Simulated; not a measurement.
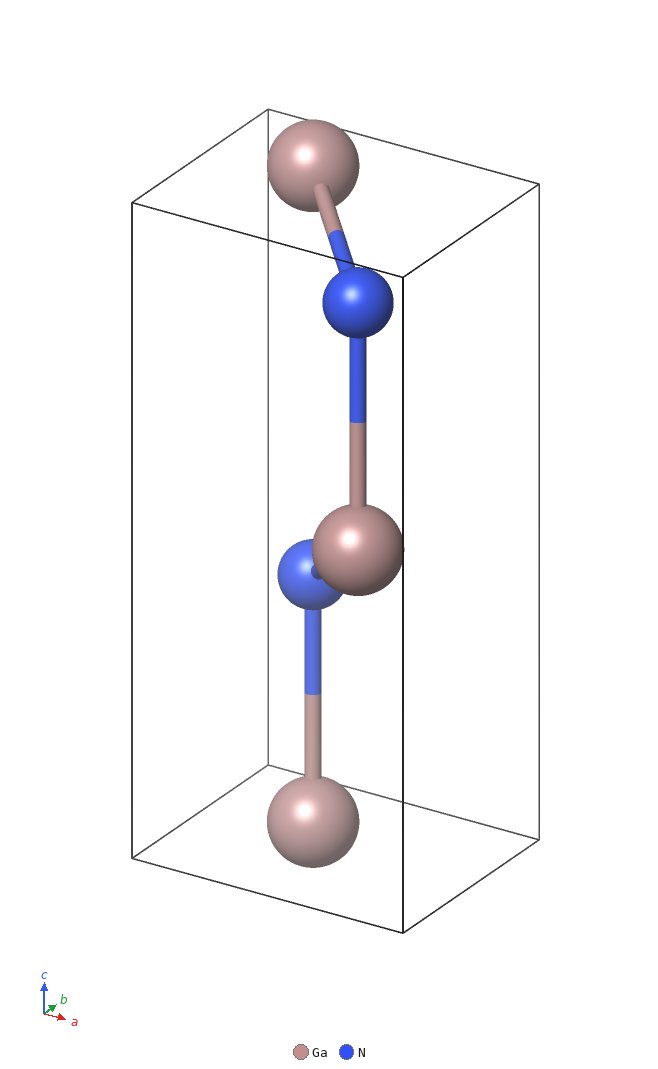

Ball-and-stick drawing of the structure, looking slightly off an axis. One conventional unit cell is framed, with atoms on its boundary repeated.

Contacts drawn as bonds: Ga–N up to 2.45 Å (cut-off distances).

What is the chemical formula?

Answer. GaN. The cell holds 2 Ga, 2 N, counting shared atoms by their share.

Lattice type?

Answer. Primitive hexagonal.

Which of the 230 space groups is it?

Answer. P6_3mc (No. 186), with Ga on 2b and N on 2b.

Which textbook structure type do you recognise?

Answer. Wurtzite.

How far does the bonding extend?

Answer. The bonds build a three-dimensional framework.

The structure was taken from a structure as deposited in the Crystallography Open Database. Earlier steps of the study may have refined or changed the cell and positions. It was run through an electronic-structure code as a DFT input.

The PBEsol phonon run behind this took 5.4 min of wall time on one thread of Intel Xeon Platinum 8259CL (Skylake/Cascade Lake), with a peak memory of 1.8 GiB. The host was shared, so the time is rough. The program was a development build.
